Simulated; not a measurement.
## Electronic structure of GaN in real space

The calculation's input:

```
crystal:
  lattice:
    - [0.0, 2.135235, 2.135235]
    - [2.135235, 0.0, 2.135235]
    - [2.135235, 2.135235, 0.0]
  atoms:
    - { symbol: Ga, position: [0.0, 0.0, 0.0] }
    - { symbol: "N", position: [0.5, 0.5, 0.5] }
hamiltonian:
  xc: pbe0
  pseudopotentials: { kind: paw }
kpoints:
  mp_grid: { grid: [6, 6, 6] }
  band_path:
    path:
      - [[0.0, 0.0, 0.0], [0.5, 0.0, 0.5], [0.5, 0.25, 0.75], [0.375, 0.375, 0.75], [0.0, 0.0, 0.0], [0.5, 0.5, 0.5], [0.625, 0.25, 0.625], [0.5, 0.25, 0.75], [0.5, 0.5, 0.5], [0.375, 0.375, 0.75]]
      - [[0.625, 0.25, 0.625], [0.5, 0.0, 0.5]]
    npoints: 4
scf:
  occupations: { method: fermi_dirac, width: 0.05 }
  n_extra_bands: 6
output:
  forces: true
  stress: true
  eigenvalues: true
  fatbands: false
  write_density: true
  write_potential: true
  elf: true
  volumetric_format: npy
```

Below, planes, directions and counts refer to the conventional cell (a = 4.27 Å, b = 4.27 Å, c = 4.27 Å, α = 90.00°, β = 90.00°, γ = 90.00°).

Space group Fm-3m; a cell that goes back to a database of computed crystals (as listed there, or changed since), not necessarily the ambient phase; computed pressure about −10 GPa in this cell.

The calculation used Kohn-Sham DFT of a periodic cell, PBE0, built-in PAW.

Core electrons are frozen (PAW), and the valence fields are smoothed inside the atomic spheres.

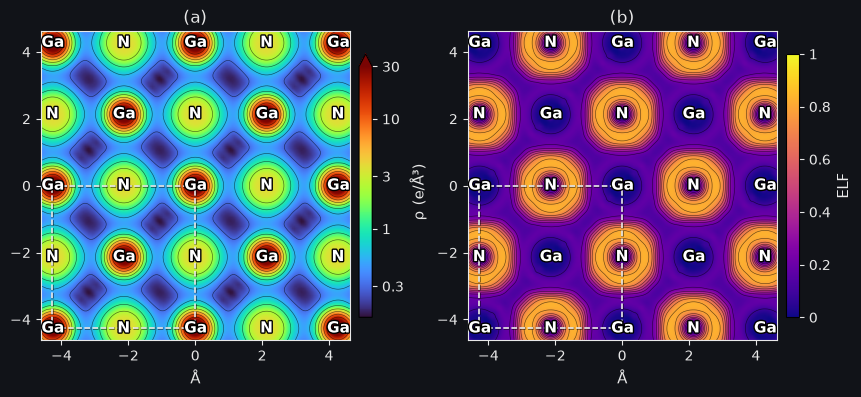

Figure 1. (a) valence electron density; (b) ELF on the (010) plane of the conventional cell.

Question: What do the fields say about this system?

Answer:
- Atoms in the plane: Ga and N.
- Ga–N (2.14 Å): ρ at the midpoint is about 0.5 e/Å³; the ELF peaks at about 0.85 in the valence shell of N, 0.7 Å from its nucleus, and is about 0.35 at the midpoint.
- Between the atoms the lowest density in this plane is 0.16 e/Å³.

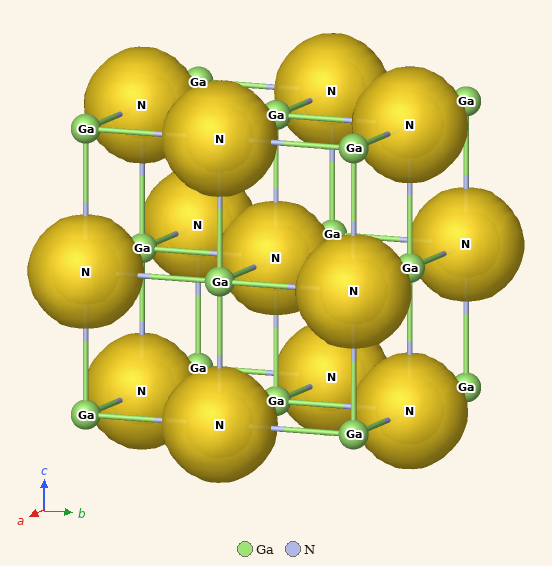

Figure 2. Isosurface of the electron localisation function at 0.75 (yellow), seen slightly off an axis. Core shells and regions of very low density are left out. Sticks mark near contacts.

Question: Describe the localisation domains.

Answer: At this value the surface marks out four regions wrapped around N (the valence shell of each), counted in one cell of 8 atoms. Regions shared between cells count once.

Question: Does the calculation give a band gap?

Answer: It is gapped, with a Kohn–Sham gap of 2.3 eV on the k-point mesh (the band edges may lie off the mesh, which would make the gap smaller).

The PBE0 band structure behind this (2 atoms in its input) took 37 s of wall time on one NVIDIA H100 GPU, with 2 threads of AMD EPYC 7R13 (Zen 3). The host was shared, so the time is rough. The program was a development build.
